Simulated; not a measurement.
## Electronic structure of SnO$_{2}$ in real space

Input file:

```
crystal:
  lattice:
    - [4.78800392, 0.0, 0.0]
    - [0.0, 4.86658192, 0.0]
    - [0.0, 0.0, 3.24089789]
  atoms:
    - { symbol: Sn, position: [0.5, 0.5, 0.5] }
    - { symbol: Sn, position: [0.0, 0.0, 0.0] }
    - { symbol: O, position: [0.29185501, 0.321042, 0.0] }
    - { symbol: O, position: [0.79185501, 0.178958, 0.5] }
    - { symbol: O, position: [0.20814499, 0.821042, 0.5] }
    - { symbol: O, position: [0.70814499, 0.678958, 0.0] }
basis:
  ecutwfc: 420
kpoints:
  mp_grid: { grid: [6, 6, 8] }
hamiltonian:
  xc: pbe
scf:
  occupations: { method: gaussian, width: 0.02 }
output:
  forces: true
  stress: true
  eigenvalues: true
  write_density: true
  write_potential: true
  elf: true
  volumetric_format: npy
relax:
  adjacent_minimum: "off"
  f_tol: 0.01
  max_steps: 80
  cell: { stress_tol: 0.05 }
```

Run with:

```sh
dft run input.yaml --threads 1 --pin off --max-ram 2560MiB --backend cpu --events-out ev --progress --plain --runs-dir out
```

Below, planes, directions and counts refer to the conventional cell (a = 4.83 Å, b = 4.83 Å, c = 3.24 Å, α = 90.00°, β = 90.00°, γ = 90.00°).

The fields are those of the run's last geometry, not of the input's.

Space group P4₂/mnm; a structure taken from a database or generated by program, which may or may not match a known phase.

All numbers below come from DFT PBE, scalar-relativistic, plane waves, PAW.

In a PAW calculation such maps are meaningful between the atoms, not at the nuclei.

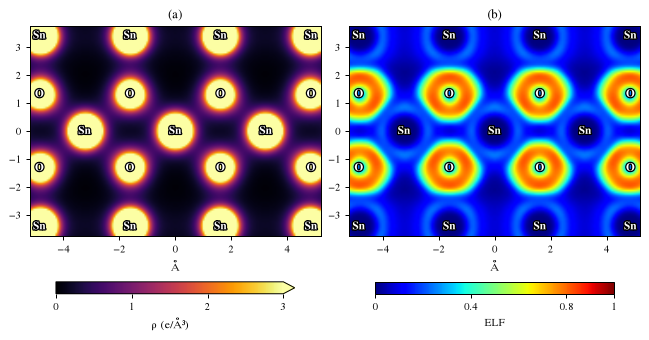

Figure 1. (a) valence electron density; (b) electron localisation function on the (11̄0) plane of the conventional cell.

Question: What do the fields say about this system?

Answer:
- The section cuts through Sn and O sites.
- Sn–O (2.09 Å): the density is about 0.63 e/Å³ at the midpoint; the ELF peaks at about 0.80 in the valence shell of O, 0.6 Å from its nucleus, and is about 0.25 at the midpoint (no localised pair shows between them).
- Between the atoms the lowest density in this plane is 0.04 e/Å³.

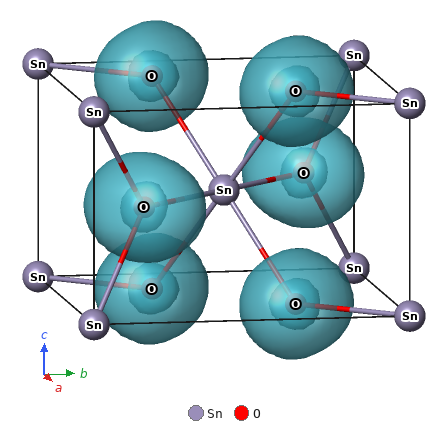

Figure 2. Isosurface of the ELF at 0.7 (cyan), seen slightly off an axis. Core shells and regions of very low density are left out. Sticks mark near contacts.

Question: What do the ELF domains correspond to?

Answer: The ELF exceeds this value in four regions wrapped around O (the valence shell of each), counted in one cell of 6 atoms. Any copies at cell faces, edges or corners count once.

Question: Does the calculation make it a metal, or give it a gap?

Answer: It is gapped, with a Kohn–Sham gap of 0.68 eV at the computed k-points, an upper bound to the gap of this method.

Time and hardware: a run of the PBE cell relaxation behind this (6 atoms in its input) took 82 s (wall time) on one thread of Arm Neoverse V2, with a peak memory of 0.44 GiB. The host was shared with other jobs. The program was a development build.
